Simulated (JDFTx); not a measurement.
**A series of single points on Mg**

System: Mg (Im-3m, 1 atom in the cell).
Method: Kohn-Sham DFT of a periodic cell, PBE, PseudoDojo-SR-PBE-0.5-standard, no spin polarisation (JDFTx 1.7.0 (patched build)).

The 7 runs differ only in the geometry, by an even scaling of the cell at fixed fractional positions. The structure derives from a Materials Project entry.

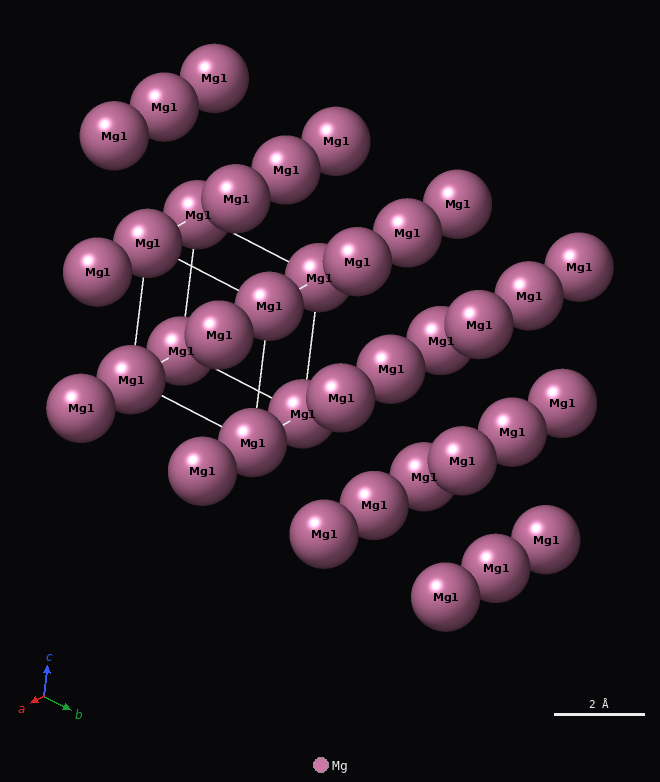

Figure 1. The structure of run 4 (spheres-only view of the cell of the calculation, repeated 2 × 3 × 2, seen slightly off an axis; atoms are numbered from 1 in the order of the input).

### Input of run 4
```
lattice \
   -3.3500393822     3.3500393822     3.3500393822 \
    3.3500393822    -3.3500393822     3.3500393822 \
    3.3500393822     3.3500393822    -3.3500393822
coords-type Lattice
ion Mg     0.0000000000     0.0000000000     0.0000000000 1

ion-species pseudo/Mg.upf
elec-cutoff 42
elec-ex-corr gga-PBE
kpoint-folding 11 11 11
elec-smearing Fermi 0.0018374661
elec-n-bands 10
electronic-SCF nIterations 100 energyDiffThreshold 1e-08
electronic-minimize nIterations 30 energyDiffThreshold 1e-7
forces-output-coords Cartesian

dump-name run.$VAR
dump End Ecomponents EigStats BandEigs Kpoints Forces Stress
```

Command:
```bash
jdftx -c 1 -i Mg.in -o Mg.out
```

Run 5 differs from it as follows:
```diff
-   -3.3500393822     3.3500393822     3.3500393822 \
-    3.3500393822    -3.3500393822     3.3500393822 \
-    3.3500393822     3.3500393822    -3.3500393822
+   -3.3722257201     3.3722257201     3.3722257201 \
+    3.3722257201    -3.3722257201     3.3722257201 \
+    3.3722257201     3.3722257201    -3.3722257201
```

### Results, with one run withheld

```tsv
run	volume per atom (Å³)	free energy per atom, from the lowest run given (meV)	pressure (GPa)
1	20.948	20.69	3.76
2	21.394	11.64	2.74
3	21.839	5.28	1.81
4	22.285	1.37	0.97
5	22.731	?	?
6	23.176	0.00	−0.48
7	23.622	2.14	−1.09
```

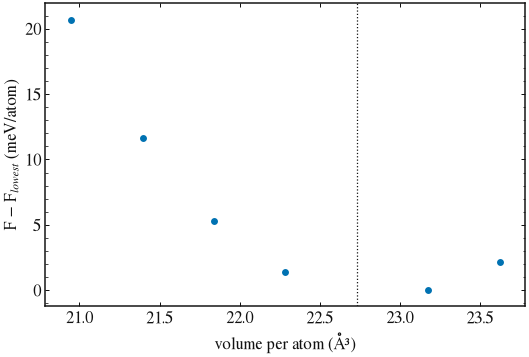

Figure 2. Free energy per atom of the runs given; the dotted line marks run 5.

Fit the runs given and predict run 5.

A cubic polynomial in V^(−2/3) (the Birch–Murnaghan form), fitted to the 6 runs given, misses them by at most 0.01 meV per atom. With x = V^(−2/3) − 0.12668 Å⁻², it reads F = 2.0939 + 1944.6 x + 3.7453e+05 x² − 41642 x³ (meV per atom). At run 5 it gives −0.32 meV per atom, and the run itself gives −0.32. The slope of the fit gives a pressure −dF/dV of 0.23 GPa there, and the run prints 0.22 GPa. The fit has its minimum at 22.878 Å³ per atom, where V d²F/dV² gives 35.9 GPa: the bulk modulus at this level, since symmetry fixes the shape and the positions.

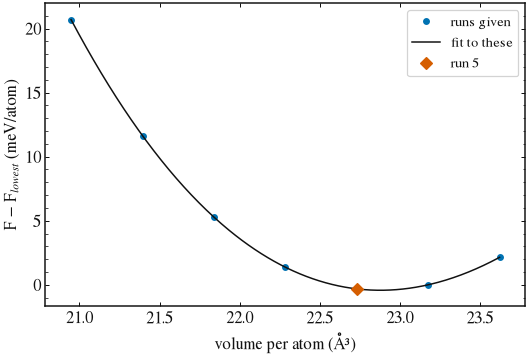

Figure 3. The fit and the withheld run.

### Some lines of the output (run 5)
```
[...]
unit cell volume = 153.395
     Etot =      -59.3952368835338618
        F =      -59.3953299523492433
	HOMO-LUMO gap: +0.004661
	Optical gap  : +0.020770 at state 15 ( [ +0.000000 +0.272727 +0.363636 ] spin 0 )
```

Timing: 7 timed runs behind this (PBE equation of state) took 24 to 25 s of wall time each (median 24 s), on one thread of Arm Neoverse V1. The hosts were shared with other jobs, which can slow a run.
